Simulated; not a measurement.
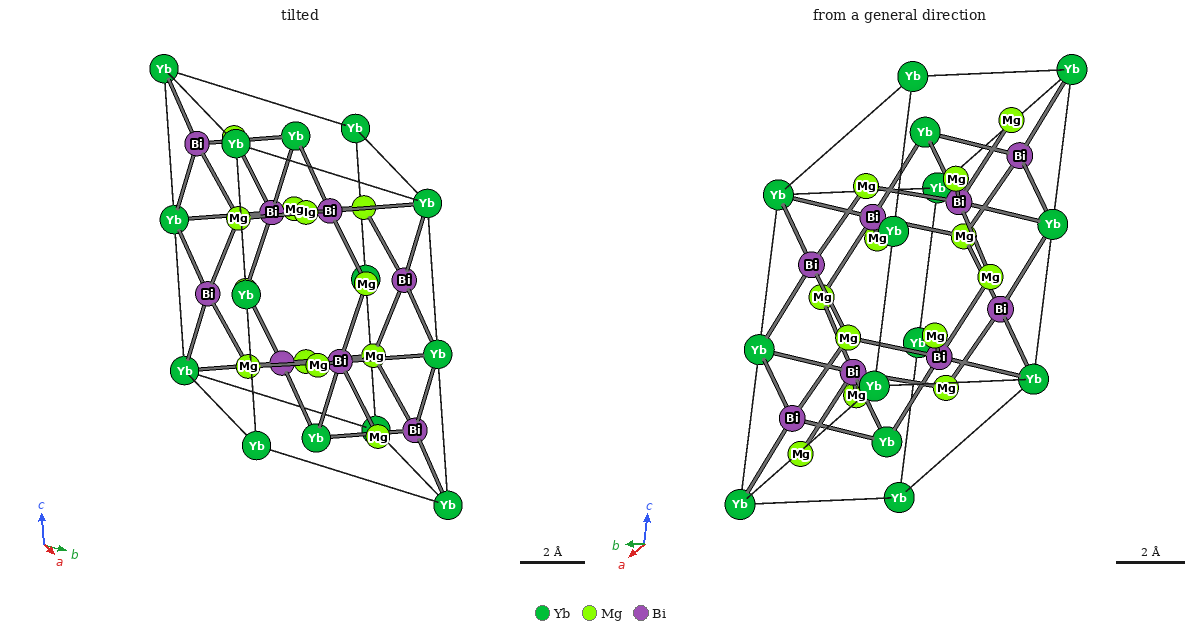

Ball-and-stick drawing of the structure, looking slightly off an axis and from a general direction. The lines enclose the supercell; boundary atoms appear with their images. The host is YbMg₂Bi₂, in a cell of 20 sites, and the cell is neutral.

> Spot the defect.

An ytterbium vacancy. Around the empty site lie six Bi at about 3.2 Å.

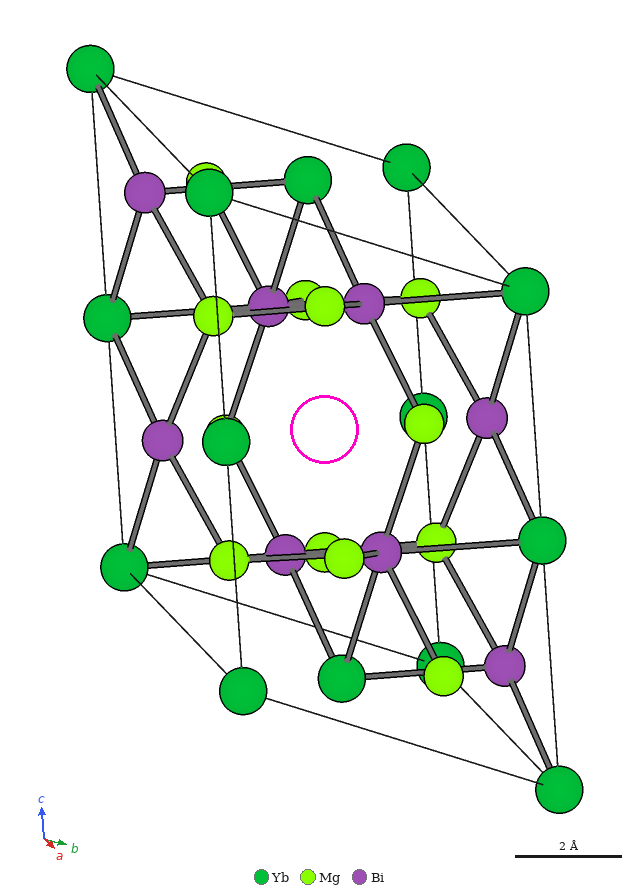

The same cell with a ring at the defect's site.

The atoms were relaxed in the host's cell with DFT PBEsol, scalar-relativistic, plane waves, PAW.

Cost: the PBEsol relaxation behind this (19 atoms in its input) took 18 s of wall time on 8 threads of AMD EPYC 9R45 (Zen 5), with a peak memory of 3.6 GiB. The machine was shared with other jobs. The program was a development build.
